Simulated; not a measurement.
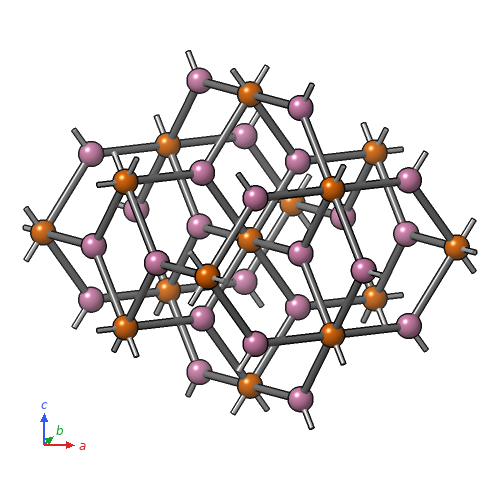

A cut-out of a periodic net derived from a crystal structure. Nodes are coloured by topological kind. Edges to nodes outside the piece are drawn as stubs.

> What net is this?

A binodal (3,6)-connected, three-periodic net. It is the rtl net, known from rutile.

> Give point symbol and coordination sequence of each kind of node.

3-connected node: 4.6^2, sequence 3, 14, 19, 62, 51, 144; 6-connected node: 4^2.6^10.8^3, sequence 6, 10, 38, 34, 102, 74.

Where the net comes from. The compound is IrO₂ (space group P4_2/mnm, No. 136), taken as the input geometry of an electronic-structure calculation (not necessarily at equilibrium). Bonds are taken as Ir–O below 2.2 Å. Atoms with one bond or none are removed and atoms with two bonds are replaced by edges, until no such atom is left. O is a 3-connected node; Ir is a 6-connected node, in the ratio 2:1.

Cost: the calculation behind this (6 atoms in its input) took 21 s on 2 threads (processor not recorded). The program was a development build.
